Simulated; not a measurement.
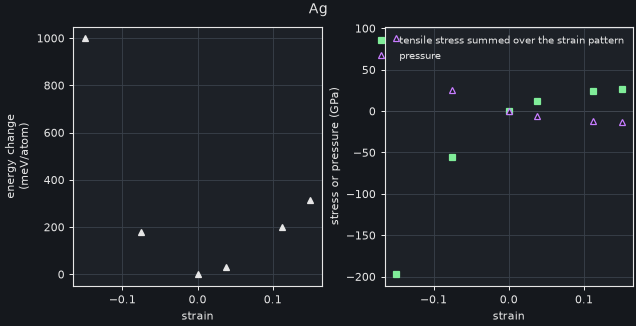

The picture above shows the energy change, tensile stress summed over the strain pattern and pressure against strain for Ag, space group Fm-3m (No. 225).

Cell as given: a = 2.902 Å, b = 2.902 Å, c = 2.902 Å, α = 60.00°, β = 60.00°, γ = 60.00°; 1 atom.

Calculation: homogeneous strain of a crystal along one Voigt pattern with engineering shear, fractional coordinates fixed, by plane-wave density functional theory with PAW datasets, free energies less that of the undisturbed cell, pressure positive in compression; scalar-relativistic. Level: r2SCAN, no spin polarisation.

wave cutoff 500 eV; k mesh 26×26×26; occupations Gaussian; smearing width 0.15 eV; k shift (0, 0, 0) (mesh steps); start relaxed; strain pattern (1, 1, 0, 0, 0, 0) (xx yy zz yz xz xy with engineering shear).

Tabulate the plotted points.

```tsv
strain	energy change (meV/atom)	tensile stress summed over the strain pattern (GPa)	pressure (GPa)
-0.1500	999	-197	88
-0.0750	179	-55	26
0.0000	0	0	0
0.0375	29	13	-6
0.1125	199	24	-12
0.1500	315	26	-13
```

Time and hardware: 6 of the runs behind this (r2SCAN single point) needed 14 to 60 s of wall time each (median 38 s), on one thread of Intel Xeon Platinum 8259CL (Skylake/Cascade Lake). The hosts were shared, and the program was a development build.
